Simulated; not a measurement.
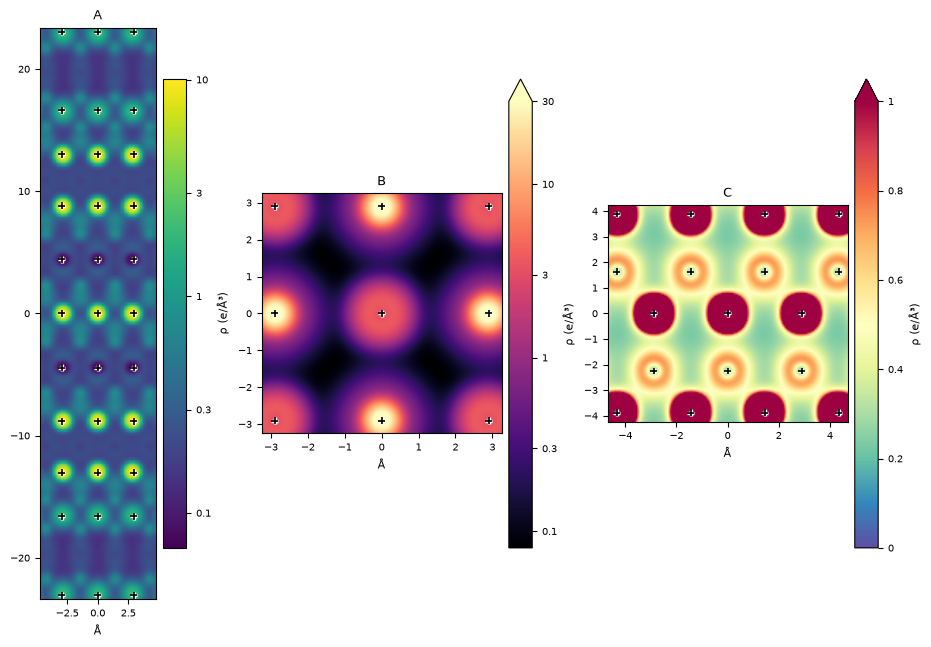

The valence electron density of 3 systems, each on a plane through atoms (crosses mark nuclei in the plane).

The calculation used DFT PBEsol, scalar-relativistic, plane waves, PAW.

System 1: Ti5Al2C3, the (100) plane of the conventional cell. Space group R-3m; a structure from a database of computed crystals, not necessarily the ambient phase; computed pressure about 25 GPa in this cell; computed without spin polarisation.

```
Ti Al C
1.0
     2.92983    0.00000    0.00000
    -1.46491    2.53731    0.00000
     0.00000    0.00000   46.08406
Ti Al C
15 6 9
Cartesian
  0.0000 1.6915 7.6808
  0.0000 0.0000 23.0420
  1.4649 0.8458 38.4032
  1.4649 0.8458 5.3573
  0.0000 1.6915 20.7185
  0.0000 0.0000 36.0797
  1.4649 0.8458 1.1314
  0.0000 1.6915 16.4926
  0.0000 0.0000 31.8538
  0.0000 0.0000 14.2303
  1.4649 0.8458 29.5915
  0.0000 1.6915 44.9527
  0.0000 0.0000 10.0044
  1.4649 0.8458 25.3656
  0.0000 1.6915 40.7268
  0.0000 1.6915 12.1215
  0.0000 0.0000 27.4832
  1.4649 0.8458 42.8444
  0.0000 1.6915 3.2397
  0.0000 0.0000 18.6009
  1.4649 0.8458 33.9626
  1.4649 0.8458 8.9302
  0.0000 1.6915 24.2914
  0.0000 0.0000 39.6530
  0.0000 0.0000 6.4310
  1.4649 0.8458 21.7927
  0.0000 1.6915 37.1539
  0.0000 0.0000 0.0000
  1.4649 0.8458 15.3612
  0.0000 1.6915 30.7229
```

System 2: CrB, the (001) plane of the conventional cell. Space group Cmcm; computed without spin polarisation.

```
Cr B
1.0
     2.89339    0.00000    0.00000
     0.00000    7.77349    0.00000
     0.00000    0.00000    2.89365
Cr B
4 4
Direct
  0.00000 0.14546 0.75000
  0.50000 0.64546 0.75000
  0.00000 0.85454 0.25000
  0.50000 0.35454 0.25000
  0.00000 0.43477 0.75000
  0.50000 0.93477 0.75000
  0.00000 0.56523 0.25000
  0.50000 0.06523 0.25000
```

System 3: YSe, the (010) plane of the conventional cell. Space group Fm-3m; changed on purpose from its base cell (volume × 1.06); computed pressure about −4 GPa in this cell; computed without spin polarisation.

```
Y Se
1.0
     5.80101    0.00000    0.00000
     0.00000    5.80101    0.00000
     0.00000    0.00000    5.80101
Y Se
4 4
Direct
  0.50000 0.00000 0.00000
  0.00000 0.50000 0.00000
  0.00000 0.00000 0.50000
  0.50000 0.50000 0.50000
  0.00000 0.00000 0.00000
  0.50000 0.50000 0.00000
  0.50000 0.00000 0.50000
  0.00000 0.50000 0.50000
```

Match each panel to its system.

Answer. Panel A is system 1, Ti5Al2C3: the plane holds Ti, Al and C. Panel B is system 3, YSe: the plane holds Y and Se. Y–Se (2.90 Å): ρ is about 0.23 e/Å³ halfway. Panel C is system 2, CrB: the plane holds Cr and B. Cr–B (2.19 Å): ρ is about 0.5 e/Å³ halfway.

Timing: 3 timed runs behind this (inputs of 2 to 10 atoms) needed 4 s to 4.9 min of wall time each, on 1 to 2 threads of Arm Neoverse V1. For example: PBEsol single point (2 atoms), 4 s on one thread; PBEsol cell relaxation (4 atoms), 88 s on one thread. Launch command of the longest: `dft run input.yaml --threads 2 --pin off --max-ram 5120MiB --backend cpu --events-out ev --progress --plain --runs-dir out`. This isn't a like-for-like benchmark. The hosts were shared with other jobs. The program was a development build.
